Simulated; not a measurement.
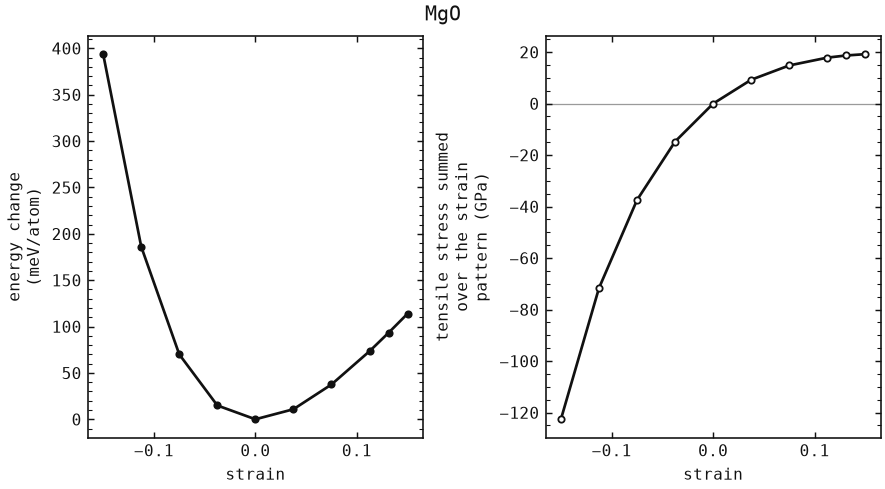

Plotted: energy change and tensile stress summed over the strain pattern against strain for MgO, space group Fm-3m (No. 225).

Cell as given: a = 2.973 Å, b = 2.973 Å, c = 2.973 Å, α = 60.00°, β = 60.00°, γ = 60.00°; 2 atoms.

Calculation: homogeneous strain of a crystal along one Voigt pattern with engineering shear, fractional coordinates fixed, by plane-wave density functional theory with PAW datasets, free energies less that of the undisturbed cell; scalar-relativistic. Level: r2SCAN, no spin polarisation.

wave cutoff 500 eV; k mesh 10×10×10; occupations Gaussian; smearing width 0.05 eV; k shift (0, 0, 0) (mesh steps); start relaxed; strain pattern (0, 1, 0, 0, 0, 0) (xx yy zz yz xz xy with engineering shear).

The numbers behind the figure:

```csv
strain,energy change (meV/atom),tensile stress summed over the strain pattern (GPa)
-0.1500,394,-123
-0.1125,186,-72
-0.0750,70,-37
-0.0375,15,-15
0.0000,0,0
0.0375,11,9
0.0750,38,15
0.1125,73,18
0.1312,93,19
0.1500,114,19
```

Cost: 10 of the runs behind this (r2SCAN single point; inputs of 2 atoms) took 2.6 to 4.6 s of wall time each (median 3.6 s), on one thread of Arm Neoverse V1. The hosts were shared, so the times are rough. The program was a development build.
